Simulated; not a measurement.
Given this structure:

```yaml
crystal:
  lattice:
    - [3.76266, 0.00000, 0.00000]
    - [0.00000, 3.76266, 0.00000]
    - [0.00000, 0.00000, 5.09949]
  atoms:
    - { symbol: Si, position: [0.00000, 0.00000, 0.00000] }
    - { symbol: Ge, position: [0.50000, 0.00000, 0.25000] }
    - { symbol: Si, position: [0.50000, 0.50000, 0.50000] }
    - { symbol: Ge, position: [0.00000, 0.50000, 0.75000] }
```

### Describe what this structure looks like.

The formula is SiGe. Its lattice is body-centred tetragonal, its space group I-4m2 (No. 119). In the cell are 2 Si, 2 Ge, which makes 2 formula units. The Si atoms are each bonded to four Ge in a tetrahedral arrangement at 2.27 Å. The Ge atoms are each bonded to four Si in a tetrahedral arrangement at 2.27 Å. The bonds build a three-dimensional framework.

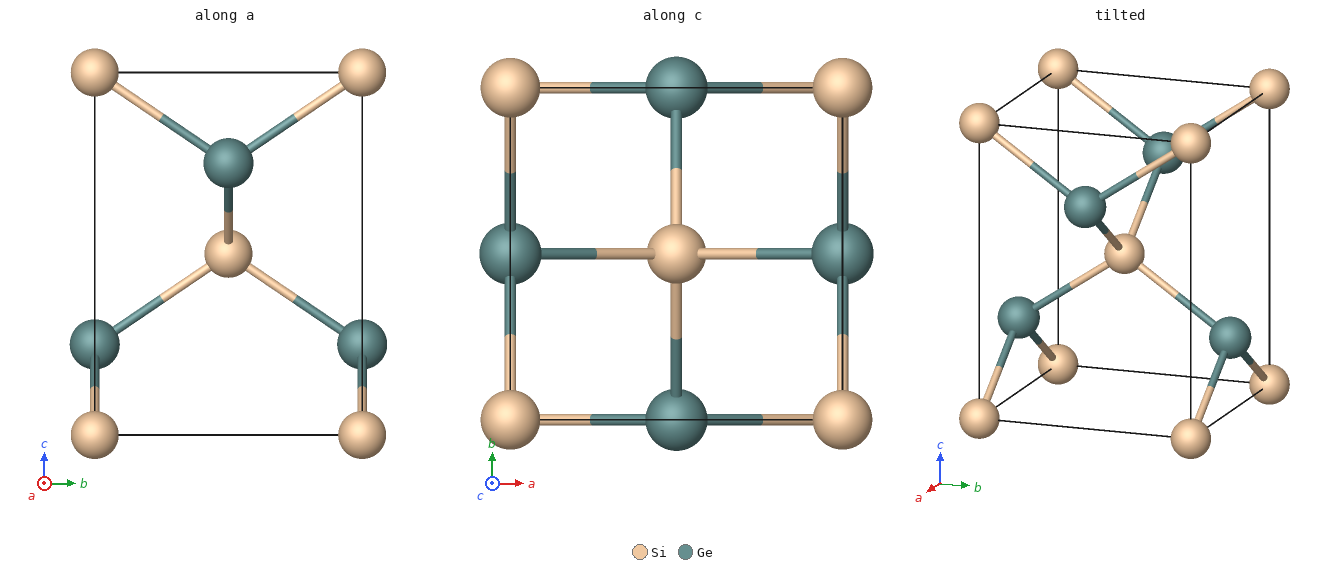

We look at a ball-and-stick model of the crystal along the a axis, along the c axis and slightly off an axis. The conventional unit cell is outlined; an atom on or near a face, edge or corner is repeated at each equivalent position.

The initial geometry was a structure listed in the Materials Project. The cell was then strained or its atoms displaced on purpose. The program was used for an electronic-structure calculation on it.

At this level of theory the cell isn't at rest (compressed, at 16 GPa), so its distances can differ from those at equilibrium, the more so the softer the solid.

Cost: the LDA single point behind this (2 atoms in its input) took 7.5 s of wall time on one thread (processor not recorded). The program was a development build.
